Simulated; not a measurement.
System: Al₂O₃, space group Pnnm, 10 atoms in the cell.

```xyz
10
Lattice="4.6138 0.0000 0.0000 0.0000 9.5633 0.0000 0.0000 0.0000 3.1199" Properties=species:S:1:pos:R:3 pbc="T T T"
Al    4.5352    7.8856    0.0000
Al    0.0785    1.6777    0.0000
Al    2.2283    6.4593    1.5599
Al    2.3854    3.1040    1.5599
O     2.3069    4.7816    1.5599
O     0.5704    7.2016    1.5599
O     1.7365    2.4200    0.0000
O     2.8773    7.1433    0.0000
O     0.0000    0.0000    0.0000
O     4.0434    2.3617    1.5599
```

PBEsol, built-in PAW, no spin polarisation, no spin-orbit coupling, 6×3×9 k mesh, 420 eV cutoff.

Predict the main features of the band structure and density of states. The path is Γ–X–S–Y–Γ–Z–U–R–T–Z|Y–T|U–X|S–R.

A wide-gap semiconductor or insulator. The gap along this path is 3.43 eV and direct: both edges lie at Γ. At Y the top valence band lies only 0.02 eV lower. The top valence level at Γ is a single band, not degenerate (spin aside). The next level lies only 0.06 eV lower. The top valence band spans 0.7 eV and the lowest conduction band 4.2 eV. The direct gaps are 5.94 eV at Y, 4.12 eV at Z and 5.91 eV at T.

The PAW data sets were made with another functional. LDA, GGA and most meta-GGA functionals understate gaps. The usual form of Al2O3 is corundum. In reduced coordinates of the cell that was run, X is (0, 0, 0.5), S is (0.5, 0, 0.5), Y is (0.5, 0, 0), Z is (0, 0.5, 0), U is (0, 0.5, 0.5), R is (0.5, 0.5, 0.5) and T is (0.5, 0.5, 0).

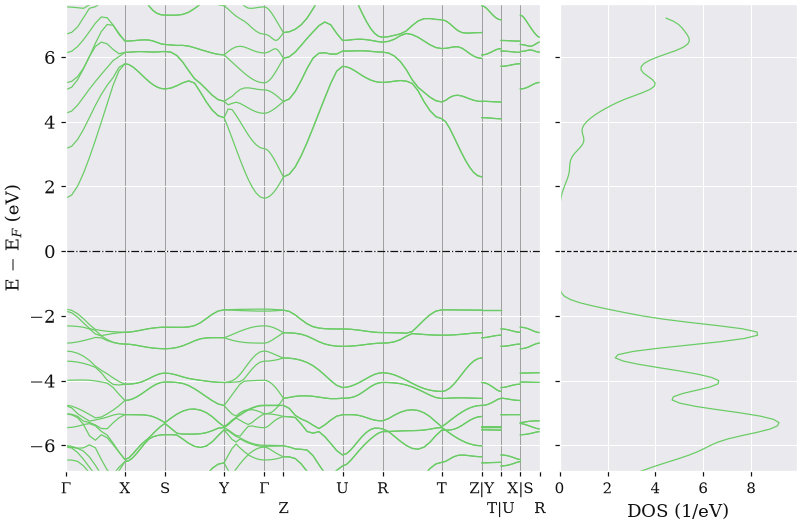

Band structure and density of states. Energies are counted from the Fermi level. The DOS curve is built from the levels of the k mesh with Gaussians 0.55 eV wide, which also blur the band edges; ripples of that width can come from the mesh.

The PBEsol band structure behind this (10 atoms in its input) needed 10 s of wall time on 4 threads of Arm Neoverse V1, with a peak memory of 0.65 GiB. The command was `dft run input.yaml --threads 4 --pin off --max-ram 11264MiB --backend cpu --events-out ev --progress --plain --runs-dir out`. The host was shared, and the program was a development build.
